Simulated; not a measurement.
This input was run:

```
crystal:
  lattice:
    - [3.6204208593, 0.0, 0.0]
    - [-1.8102104297, 3.1353764365, 0.0]
    - [0.0, 0.0, 7.6409886428]
  atoms:
    - { symbol: "N", position: [0.3333333333, 0.6666666667, 0.321576074] }
    - { symbol: "N", position: [0.3333333333, 0.6666666667, 0.178423926] }
    - { symbol: "N", position: [0.6666666667, 0.3333333333, 0.821576074] }
    - { symbol: "N", position: [0.6666666667, 0.3333333333, 0.678423926] }
kpoints:
  mp_grid: { grid: [12, 12, 4] }
  band_path:
    path:
      - [0.0, 0.0, 0.0]
      - [0.5, 0.0, 0.0]
      - [0.3333333333, 0.3333333333, 0.0]
      - [0.0, 0.0, 0.5]
      - [0.5, 0.0, 0.5]
      - [0.3333333333, 0.3333333333, 0.5]
      - [0.125, 0.177083, 0.0]
      - [0.0, 0.5, 0.0]
    npoints: 1
hamiltonian:
  xc: pbe
scf:
  occupations: { method: fermi_dirac, width: 0.02 }
  n_extra_bands: 5
output:
  forces: true
  stress: true
  eigenvalues: true
```

Launched with:
```bash
dft run input.yaml --threads 4 --pin off --max-ram 3686MiB --backend cpu --events-out ev --progress --plain --runs-dir out
```

Predict the main features of the density of states.

There is a gap; over the k points computed it is 7.12 eV. The upper group of valence states starts about 2.2 eV under the valence-band top, with a gap beneath it; it holds about 12 electrons a cell. Within the window shown, the tallest peak of the filled states lies 1.6 eV under the valence-band top, at about 11 states per eV and cell.

The atoms aren't at rest in this cell (largest force 1.2 eV/Å), so the relaxed material can differ.

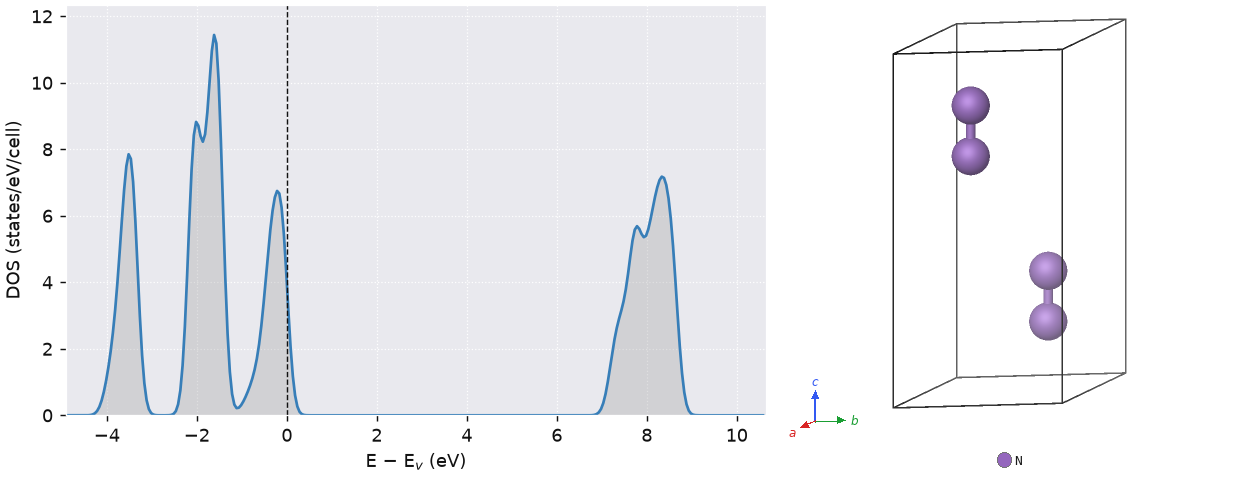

Density of states, beside the structure. Energies are counted from the top of the valence band. The curve is built from the levels of the k mesh with Gaussians 0.3 eV wide, which also blur the band edges.

Cost: the PBE single point behind this (4 atoms in its input) needed 2.3 s of wall time on 4 threads of Arm Neoverse N1. The host was shared, so the time is rough. The program was a development build.
